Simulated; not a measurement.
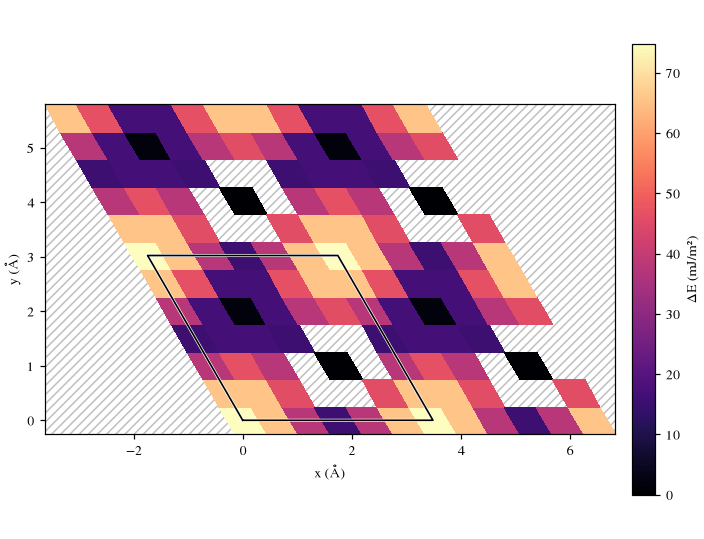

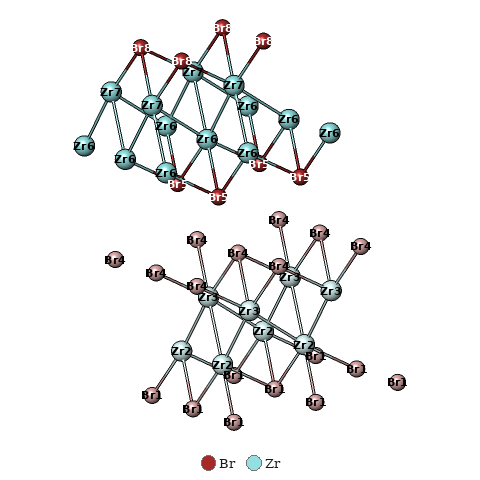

Energy landscape of a bilayer of two ZrBr sheets (8 atoms in the cell). The upper layer of a bilayer is slid over the lower one; relaxed at each slide: the heights of all atoms; the origin of the map has Br5 above Br4. Places are given modulo a cell vector. The map is drawn in real space over the plane of the slide. The scan uses a 6 × 6 grid; 9 points were computed and 21 follow by symmetry. At 6 points there is no value. Energies: mJ/m², counted from the lowest grid point. The calculation used DFT PBE+D3(BJ), scalar-relativistic, plane waves, PAW. Settings: cutoff 420 eV, k-mesh 12×12×1, gaussian smearing 0.1 eV, no spin polarisation.

Drawn: one coloured cell a grid point, the outline of one cell of the 2 × 2 shown, hatched blanks where no value was computed. The second picture is the structure at the lowest point; the lower layer is drawn fainter.

**Describe this landscape.**

The lowest grid point is at (4/6, 2/6) of the cell vectors. The highest grid point, (0/6, 0/6) of the cell vectors, lies 75 mJ/m² above the lowest. Facing atoms of the upper layer at the lowest point: Br above Zr of a deeper plane, the Zr behind them above Br; at the highest: Br above Br, the Zr behind them above Zr. The relaxed distance between the facing planes is 3.23 Å at the lowest and 3.65 Å at the highest point.

The whole map (9 points run) took 48 min on 1 thread of Intel(R) Xeon(R) Platinum 8488C (Sapphire Rapids) (shared host).
